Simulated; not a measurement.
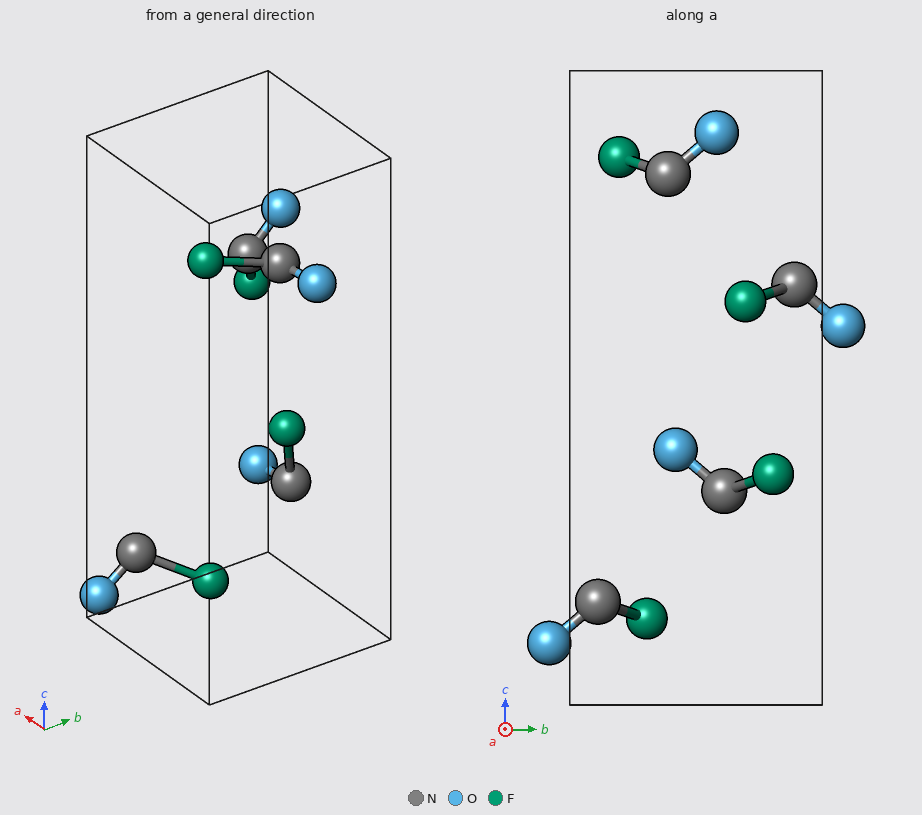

Crystal structure, ball-and-stick style, seen from a general direction and along the a axis. The frame is the conventional unit cell; atoms at its boundary are shown with their periodic copies. Finite groups of bonded atoms are drawn whole.

Cell parameters: a = 4.21 Å, b = 4.42 Å, c = 11.11 Å, α = 90.00°, β = 90.00°, γ = 90.00°.

Bonds shown: F–N up to 1.86 Å, N–O up to 1.59 Å (cut-off distances).

What ratio of elements does the structure have?

NOF. The cell holds 4 N, 4 O, 4 F, counting shared atoms by their share.

Which of the 230 space groups is it?

P2_12_12_1 (No. 19), with N on 4a, O on 4a and F on 4a.

What lies around F?

One N at about 1.6 Å.

Which atoms are bonded to N?

One O and one F in a bent arrangement (about 1.1 Å to O, 1.6 Å to F).

How far does the bonding extend?

The bonds build separate NOF groups.

Source of the structure: a structure listed in the Materials Project. Atoms and cell were optimised with the program, DFT, PBEsol, plane waves, PAW.

Run time: the PBEsol relaxation behind this (12 atoms in its input) took 3.9 min (wall time) on 4 threads of Arm Neoverse V2, with a peak memory of 0.63 GiB. The host was shared, so the time is rough. The program was a development build.
